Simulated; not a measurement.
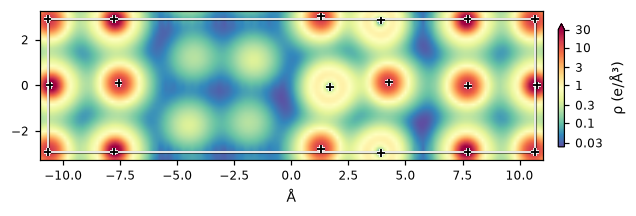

The valence electron density on a plane through atoms (crosses mark nuclei in the plane).

The calculation used DFT PBE, scalar-relativistic, plane waves, PAW.

Candidates:
A. Mo13HS26 (cell charge −1, with a compensating background) (cell with a defect), a = 9.96 Å, b = 9.96 Å, c = 9.96 Å, α = 70.38°, β = 70.38°, γ = 70.38°. Computed without spin polarisation.
B. MoS2, a = 9.96 Å, b = 9.96 Å, c = 9.96 Å, α = 70.38°, β = 70.38°, γ = 70.38°. Space group R3m; a structure from a database of computed crystals, not necessarily the ambient phase; computed without spin polarisation.
C. Sn7Se3S4 (interface cell), a = 4.12 Å, b = 4.12 Å, c = 21.37 Å, α = 90.00°, β = 90.00°, γ = 90.00°. 

Which system is this?

Candidate C: Sn7Se3S4 on the (11̄0) plane of the calculation cell, which holds Sn, S and Se. Sn–S (2.60 Å): ρ is about 0.41 e/Å³ halfway. Sn–Se (2.83 Å): ρ at the midpoint is about 0.3 e/Å³.

Timing: 3 timed runs behind this (inputs of 14 to 40 atoms) took 65 s to 20 min of wall time each, on 4 threads of various AMD EPYC and Intel Xeon processors. The hosts were shared, and the program was a development build.
